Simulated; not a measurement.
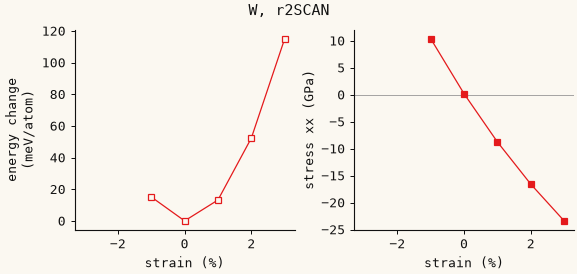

The figure shows the energy change and stress xx against strain for W, space group Im-3m (No. 229).

Cell as given: a = 3.168 Å, b = 3.168 Å, c = 3.168 Å, α = 90.00°, β = 90.00°, γ = 90.00°; 2 atoms.

How it was computed, with an electronic-structure code: energy, stress and cell of a relaxed crystal along a series of strains, atoms and what the cell freedom names relaxed within the symmetry; stress is positive in compression; plane waves with PAW datasets, Γ-centred k mesh; energies extrapolated to zero smearing. Level: r2SCAN, no spin polarisation.

| setting | value |
| --- | --- |
| wave cutoff | 500 eV |
| k mesh | 16×16×16 |
| occupations | Gaussian |
| smearing width | 0.1 eV |
| strain kind | isotropic |
| cell freedom | cell held, all vectors scaled |

The stress yy equals the stress xx; the stress zz equals the stress xx.

The points at strain −3 % and −2 % are left out of the plot. What values does the calculation give there?

```json
{"strain (%)": "-3", "energy change (meV/atom)": "142", "stress xx (GPa)": "35.33"}
{"strain (%)": "-2", "energy change (meV/atom)": "62", "stress xx (GPa)": "22.05"}
```

Keep in mind: given cell holds a small stress on this mesh.

Time and hardware: 7 timed runs behind this (r2SCAN single point; inputs of 2 atoms) needed 8.4 to 21 s of wall time each (median 17 s), on one thread of Arm Neoverse V2 or Intel Xeon at 2.5 GHz (Skylake/Cascade Lake). The hosts were shared, so the times are rough. The program was a development build.
